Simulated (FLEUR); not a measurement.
# A series of single points on KCl

System: KCl (Fm-3m, 2 atoms in the cell).
Method: Kohn-Sham DFT of a periodic cell, PBEsol, all-electron, no spin polarisation (FLEUR MaX-R8.1 (later development tree)).

The 5 runs differ only in the geometry, by an even scaling of the cell at fixed fractional positions. The structure derives from an entry of the Crystallography Open Database.

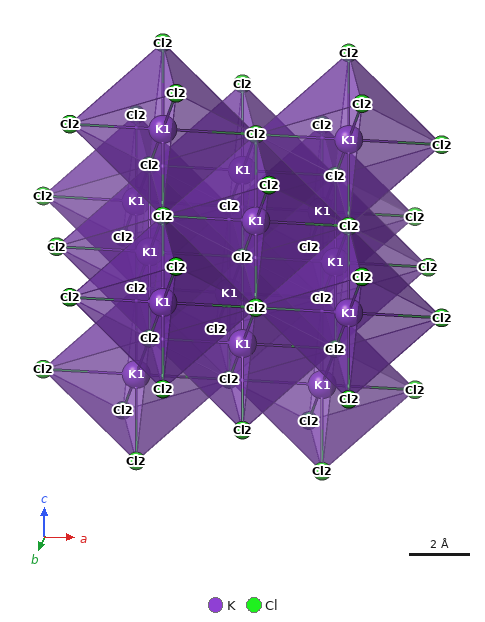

Figure 1. The structure of run 3 (polyhedral view of the cell 4 times as large as that of the calculation, set on its symmetry axes, seen at an oblique angle; polyhedra are completed across the faces of the cell; atoms are numbered from 1 in the order of the input).

**Input of run 3**
```
<?xml version="1.0" encoding="UTF-8" standalone="no"?>
<fleurInput fleurInputVersion="0.39">
   <comment>
      KCl                                                                                                 
   </comment>
   <calculationSetup>
      <cutoffs Kmax="4.1" Gmax="12.7" GmaxXC="12.7" numbands="0"/>
      <scfLoop itmax="60" minDistance="0.00001" maxIterBroyd="15" imix="Anderson" alpha="0.05" precondParam="0.0" spinf="2.0" sdNocoIR="T"/>
      <coreElectrons ctail="T" frcor="F" kcrel="0" coretail_lmax="0"/>
      <xcFunctional name="PBEs" relativisticCorrections="F"/>
      <magnetism jspins="1"/>
      <soc l_soc="F" theta="0.0" phi="0.0" spav="F"/>
      <expertModes spex="0" secvar="F"/>
      <geometryOptimization l_f="F" forcealpha="1.0" forcemix="BFGS" epsdisp="0.00001" epsforce="0.00001"/>
      <ldaU l_linMix="F" mixParam="0.05" spinf="1.0"/>
   </calculationSetup>
   <cell>
      <bzIntegration valenceElectrons="16.0" mode="hist" fermiSmearingEnergy="0.00183747">
         <kPointListSelection listName="default-1"/>
         <!-- k-points included here -->
         <xi:include xmlns:xi="http://www.w3.org/2001/XInclude" href="kpts.xml"> </xi:include>
      </bzIntegration>
      <!-- symmetry operations included here -->
      <xi:include xmlns:xi="http://www.w3.org/2001/XInclude" href="sym.xml"> </xi:include>
      <bulkLattice scale="1.0000000000">
         <bravaisMatrix>
            <row-1>    0.0000000000000000     5.9459665592701612     5.9459665592701612</row-1>
            <row-2>    5.9459665592701612     0.0000000000000000     5.9459665592701612</row-2>
            <row-3>    5.9459665592701612     5.9459665592701612     0.0000000000000000</row-3>
         </bravaisMatrix>
      </bulkLattice>
   </cell>
   <atomSpecies>
      <species name="Potassium (K)" element="K" atomicNumber="19">
         <mtSphere radius="2.66" gridPoints="879" logIncrement="0.014"/>
         <atomicCutoffs lmax="11" lnonsphr="8"/>
         <electronConfig flipSpins="F">
            <coreConfig>(1s1/2) (2s1/2) (2p1/2) (2p3/2)</coreConfig>
            <valenceConfig>(3s1/2) (3p1/2) (3p3/2) (4s1/2)</valenceConfig>
            <stateOccupation state="(4s1/2)" spinUp="0.500000" spinDown="0.500000"/>
         </electronConfig>
         <energyParameters s="4" p="3" d="3" f="4"/>
         <lo type="SCLO" l="0" n="3" eDeriv="0"/>
         <lo type="HELO" l="1" n="4" eDeriv="0"/>
         <lo type="HELO" l="1" n="4" eDeriv="1"/>
         <lo type="SCLO" l="2" n="3" eDeriv="2"/>
         <lo type="SCLO" l="3" n="4" eDeriv="2"/>
      </species>
      <species name="Chlorine (Cl)" element="Cl" atomicNumber="17">
         <mtSphere radius="2.5" gridPoints="879" logIncrement="0.014"/>
         <atomicCutoffs lmax="11" lnonsphr="8"/>
         <electronConfig flipSpins="F">
            <coreConfig>(1s1/2) (2s1/2) (2p1/2) (2p3/2)</coreConfig>
            <valenceConfig>(3s1/2) (3p1/2) (3p3/2)</valenceConfig>
            <stateOccupation state="(3p1/2)" spinUp="0.833333" spinDown="0.833333"/>
            <stateOccupation state="(3p3/2)" spinUp="1.666667" spinDown="1.666667"/>
         </electronConfig>
         <energyParameters s="3" p="3" d="3" f="4"/>
         <lo type="SCLO" l="0" n="3" eDeriv="2"/>
         <lo type="SCLO" l="1" n="3" eDeriv="2"/>
         <lo type="SCLO" l="2" n="3" eDeriv="2"/>
         <lo type="SCLO" l="3" n="4" eDeriv="2"/>
      </species>
   </atomSpecies>
   <atomGroups>
      <atomGroup species="Potassium (K)">
         <relPos label="                   1">.0000000000 .0000000000 .0000000000</relPos>
         <force calculate="T" relaxXYZ="TTT"/>
      </atomGroup>
      <atomGroup species="Chlorine (Cl)">
         <relPos label="                   2">1.000/2.000 1.000/2.000 1.000/2.000</relPos>
         <force calculate="T" relaxXYZ="TTT"/>
      </atomGroup>
   </atomGroups>
   <output dos="F" band="F" slice="F">
      <checks vchk="F" cdinf="F"/>
      <bandDOS minEnergy="-.5*Htr" maxEnergy="0.5*Htr" sigma="0.015" storeEVData="T"/>
      <vacuumDOS vacdos="F" integ="F" star="F" nstars="0" locx1="0.0" locy1="0.0" locx2="0.0" locy2="0.0" nstm="0" tworkf="0.0"/>
      <unfoldingBand unfoldBand="F" supercellX="1" supercellY="1" supercellZ="1"/>
      <plotting iplot="0" polar="F">
         <plot TwoD="T" vec1="  1.0  0.0  0.0" vec2="  0.0  1.0  0.0" vec3="  0.0  0.0  1.0" zero="  0.0  0.0  0.0" file="plot"/>
      </plotting>
      <chargeDensitySlicing numkpt="0" minEigenval="0.0" maxEigenval="0.0" nnne="0" pallst="F"/>
      <specialOutput eonly="F"/>
      <moessbauerParams electricFieldGradient="T" isomerShift="T" coreHyperfine="T" valenceHyperfine="T"/>
      <magneticCircularDichroism mcd="F" energyLo="-10.0" energyUp="0.0"/>
   </output>
  <!-- We include the file relax.xml here to enable relaxations (see documentation) -->
  <xi:include xmlns:xi="http://www.w3.org/2001/XInclude" href="relax.xml"> <xi:fallback/> </xi:include>
</fleurInput>
```

Command:
```bash
inpgen -f crystal.txt -profile fastHighL; fleur_MPI
```

Lattice vectors (Å) and fractional positions of run 3:
```
   0.000000    3.146470    3.146470
   3.146470    0.000000    3.146470
   3.146470    3.146470    0.000000
K   0.000000  0.000000  0.000000
Cl  0.500000  0.500000  0.500000
```

Run 4 has the same physical settings and fractional positions; its lattice vectors (Å) are:
```
   0.000000    3.187876    3.187876
   3.187876    0.000000    3.187876
   3.187876    3.187876    0.000000
```

**Results, with one run withheld**

| run | volume per atom (Å³) | free energy per atom, from the lowest run given (meV) | gap on the mesh (eV) |
| --- | --- | --- | --- |
| 1 | 29.282 | 2.16 | 5.23 |
| 2 | 29.905 | 0.00 | 5.16 |
| 3 | 31.151 | 0.39 | 5.03 |
| 4 | 32.397 | ? | ? |
| 5 | 33.020 | 10.26 | 4.85 |

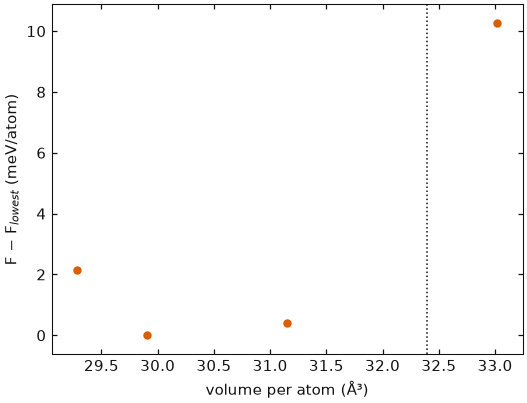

Figure 2. Free energy per atom of the runs given; the dotted line marks run 4.

What should run 4 give?

A quadratic polynomial in V^(−2/3) (the Birch–Murnaghan form), fitted to the 4 runs given, misses them by at most 0.03 meV per atom. With x = V^(−2/3) − 0.10181 Å⁻², it reads F = −0.31313 − 559.49 x + 3.686e+05 x² (meV per atom). At run 4 it gives 5.88 meV per atom, and the run itself gives 5.93. The fit has its minimum at 30.442 Å³ per atom, where V d²F/dV² gives 18.1 GPa: the bulk modulus at this level, since symmetry fixes the shape and the positions. The gap on the mesh goes, without turning, from 5.23 eV in run 1 to 4.85 eV in run 5; run 4 has 4.91 eV. These are gaps of this functional on this mesh, which can miss the band edges; they aren't the measured gap.

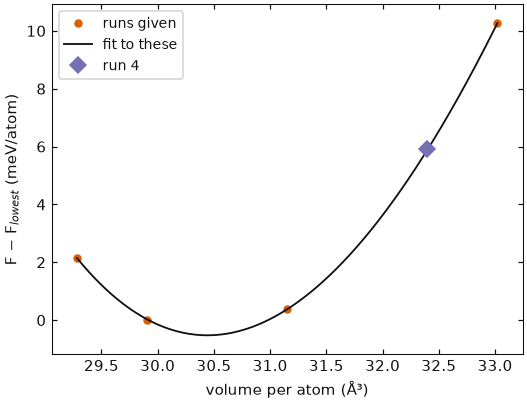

Figure 3. The fit and the withheld run.

**Output (run 4)**
```
Welcome to FLEUR        (www.flapw.de)
      MaX-Release 8.1          (www.max-centre.eu)

 ========== k-point set info ==========
 Selected k-point list: default-1
 k-point list type: mesh
 7 x 7 x 7
 Number of k points: 20

 ------------Calculation Setup---------------------------
 Number of MPI-tasks      :            1
 Number of PE/node        :            1
 Number of OMP-threads    :            1
 Most efficient MPI parallelization for:
           1           2           4           5          10          20
 Additional eigenvalue parallelization possible
 Number of basis functions:          601
 Approximate size of matrices (H+S) per k-point:         0.005 GB
 --------------------------------------------------------

 Iteration:     1   Distance:       4.22757384 me/bohr^3

 Iteration:     2   Distance:       3.72659085 me/bohr^3

 Iteration:     3   Distance:       1.50260576 me/bohr^3

 Iteration:     4   Distance:       0.95193650 me/bohr^3

 Iteration:     5   Distance:       0.34928829 me/bohr^3

 Iteration:     6   Distance:       0.33930216 me/bohr^3

 Iteration:     7   Distance:       0.02911099 me/bohr^3

 Iteration:     8   Distance:       0.01039372 me/bohr^3

 Iteration:     9   Distance:       0.01713082 me/bohr^3

 Iteration:    10   Distance:       0.00102649 me/bohr^3

 Iteration:    11   Distance:       0.00207753 me/bohr^3

 Iteration:    12   Distance:       0.00008655 me/bohr^3

 Iteration:    13   Distance:       0.00003419 me/bohr^3

 Iteration:    14   Distance:       0.00000792 me/bohr^3

 ********************************************************************
 Run finished successfully
 Stop message:
   all done
 ********************************************************************
```

Run times: 5 timed runs behind this (PBEsol equation of state; inputs of 2 atoms) needed 33 to 41 s of wall time each (median 37 s), on one thread of Arm Neoverse V2. The hosts were shared, so the times are rough.
